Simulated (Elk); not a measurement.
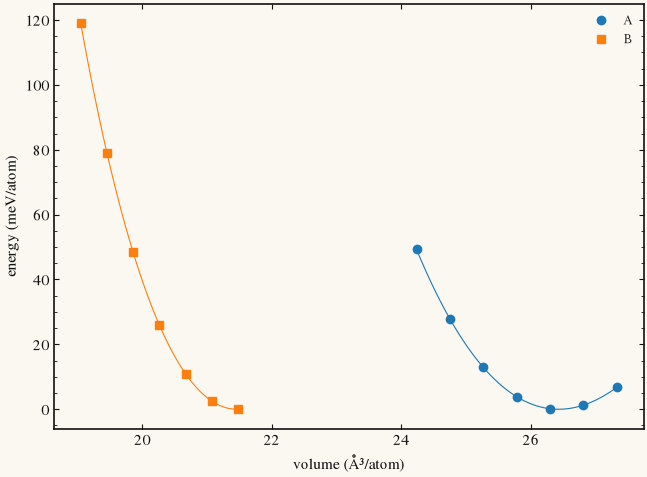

The figure compares two calculations of the energy against volume, each curve from its own zero. The first is for PtSe₂, space group P-3m1 (No. 164).

The cell holds 3 atoms.

Calculation (Elk 11.2.3 (patched build)): all-electron LAPW DFT, no spin polarisation; energies at scaled volumes of the given cell, shape and fractions fixed, counted from the fit's minimum, third-order Birch-Murnaghan fit. Level: PBE.

```tsv
setting	value
k mesh	8×8×5
occupations	Fermi–Dirac
smearing width	0.05 eV
potentials	APW+lo converged
program settings	rgkmax 10
```

In the second, Pt is replaced by Zr on all its sites, which gives ZrSe₂ in the same structure. The second calculation uses k mesh 8×8×5.

Which of A and B is the second calculation, and what did the change do?

Answer. A. The equilibrium volume rises from 21.46 to 26.43 Å³/atom (+23 %) and the bulk modulus falls from 111 to 75 GPa (−32 %).

For PtSe₂, limits of the calculation: the fit and the printed pressures may not fully agree, or the minimum may lie near the end of the range; spin-orbit coupling left out, heavy elements; the atomic fractions, and in a volume scan the shape, are frozen while scaling, which makes layered, chain and framework solids too stiff.

For ZrSe₂, limits of the calculation: the atomic fractions, and in a volume scan the shape, are frozen while scaling, which makes layered, chain and framework solids too stiff.

V0 and the bulk modulus come from third-order Birch–Murnaghan fits.

Of two timed runs behind this (PBE equation of state; inputs of 3 atoms), the shorter took 8.8 min of wall time and the longer 12 min, on 4 threads of Arm Neoverse V2 or Intel Xeon 6975P-C (Granite Rapids). Launch command: `OMP_NUM_THREADS=4 elk`. The hosts were shared with other jobs.
